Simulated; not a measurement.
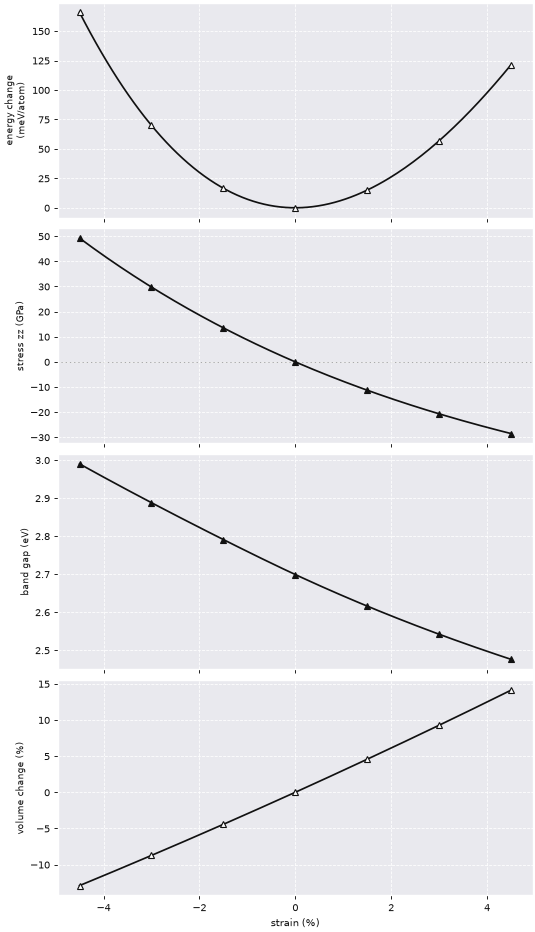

Energy change, stress zz, band gap and volume change against strain for TiO₂, space group P4_2/mnm (No. 136).

The energy rises on both sides of the starting structure, which is therefore the lowest of these points. The energy change is 166 meV/atom at strain −4.5 % and 121 meV/atom at 4.5 %; the lowest computed point is at strain 0.0 % (0 meV/atom). The stress zz falls from 49.24 GPa at strain −4.5 % to −28.53 GPa at 4.5 %, and changes sign near 0.0 %. The band gap stays open and runs from 2.990 eV at strain −4.5 % to 2.476 eV at 4.5 %. The volume change rises from −12.90 % at strain −4.5 % to 14.12 % at 4.5 %.

How it was computed, with an electronic-structure code: energy, stress and cell of a relaxed crystal along a series of strains, atoms and what the cell freedom names relaxed within the symmetry; stress is positive in compression; plane waves with PAW datasets, Γ-centred k mesh; energies extrapolated to zero smearing. Level: r2SCAN+U, no spin polarisation. Hubbard U_eff: Ti d 4 eV.

- wave cutoff: 500 eV
- k mesh: 6×6×8
- occupations: Gaussian
- smearing width: 0.02 eV
- strain kind: isotropic
- cell freedom: cell held, all vectors scaled

Starting cell:
```yaml
crystal:
  lattice:
    - [4.59734, 0.00000, 0.00000]
    - [0.00000, 4.59734, 0.00000]
    - [0.00000, 0.00000, 2.99318]
  atoms:
    - { symbol: Ti, position: [0.50000, 0.50000, 0.00000] }
    - { symbol: Ti, position: [0.00000, 0.00000, 0.50000] }
    - { symbol: O, position: [0.69483, 0.69483, 0.50000] }
    - { symbol: O, position: [0.80517, 0.19483, 0.00000] }
    - { symbol: O, position: [0.19483, 0.80517, 0.00000] }
    - { symbol: O, position: [0.30517, 0.30517, 0.50000] }
```

Wall-clock times with 6 atoms in the input: r2SCAN+U single point, 20 s on one thread of Arm Neoverse V1; r2SCAN+U relaxation (6 runs), 83 s to 2.1 min each on one thread of Intel Xeon at 2.5 GHz (Skylake/Cascade Lake). Launch command: `dft run input.yaml --threads 1 --pin off --max-ram 2560MiB --backend cpu --events-out ev --progress --plain --runs-dir out`. Each time covers all that its run computed. The hosts were shared, and the program was a development build.
